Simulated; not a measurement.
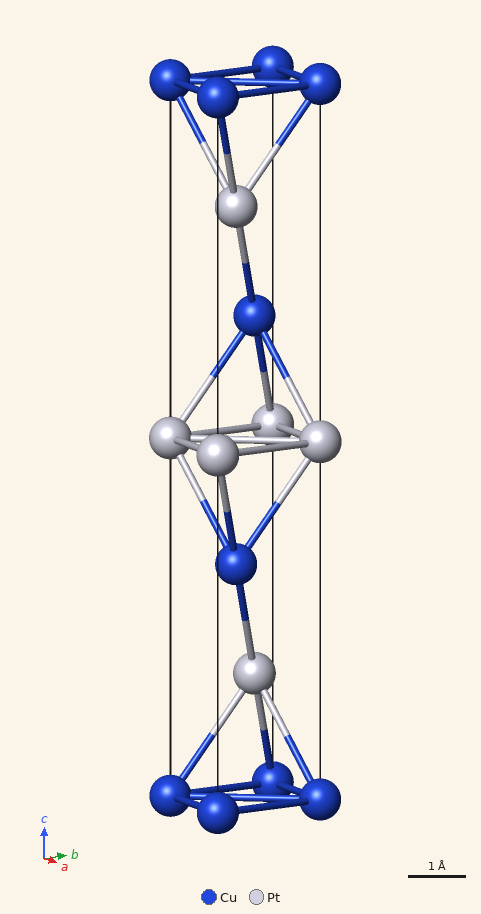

The figure gives a ball-and-stick picture of the atoms, viewed slightly off an axis. Lines trace the edges of the conventional unit cell. Cell: a = 2.70 Å, b = 2.70 Å, c = 12.72 Å, α = 90.00°, β = 90.00°, γ = 120.00°.

The model was built from a structure listed in the Materials Project. Earlier steps of the study may have refined or changed the cell and positions. An electronic-structure calculation with the program was run on it.

### What is this?

The solid is CuPt. Space group R-3m (No. 166), lattice rhombohedral (trigonal R). It has 6 atoms to the cell (3 Cu, 3 Pt). Cu is linked to six Cu and six Pt in a cuboctahedral arrangement (about 2.7 Å to Cu, 2.6 Å to Pt). Each Pt atom is coordinated by six Cu and six Pt in a cuboctahedral arrangement (about 2.6 Å to Cu, 2.7 Å to Pt). The bonds build a three-dimensional framework.

Method used: DFT PBEsol, scalar-relativistic, plane waves, PAW. It ran with plane waves to 420 eV, k-points about 0.15 Å⁻¹ apart, Gaussian smearing of 0.1 eV, no spin polarisation.

### Metal or not?

A metal: bands cross the Fermi level.

### State the Bader charges by element.

Cu +0.30 e; Pt -0.30 e.

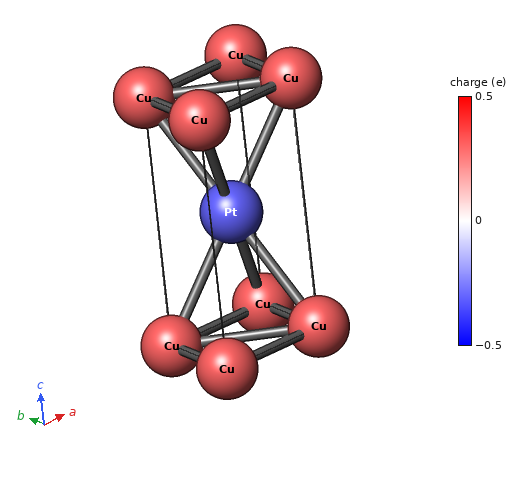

The atoms coloured by those charges. The run's cell of 2 atoms is drawn in a reduced setting, so axes and origin can differ from the first picture.

### Are forces and stress small enough to call this relaxed?

Yes. All forces vanish to within 0.01 eV/Å. The pressure is 0.0 GPa, close to zero.

Run time: a run of the PBEsol single point behind this (2 atoms in its input) took 93 s (wall time) on one thread of Arm Neoverse V1, with a peak memory of 0.89 GiB. Launch command: `dft run input.yaml --threads 1 --pin off --max-ram 2560MiB --backend cpu --events-out ev --progress --plain --runs-dir out`. The host was shared, so the time is rough. The program was a development build.
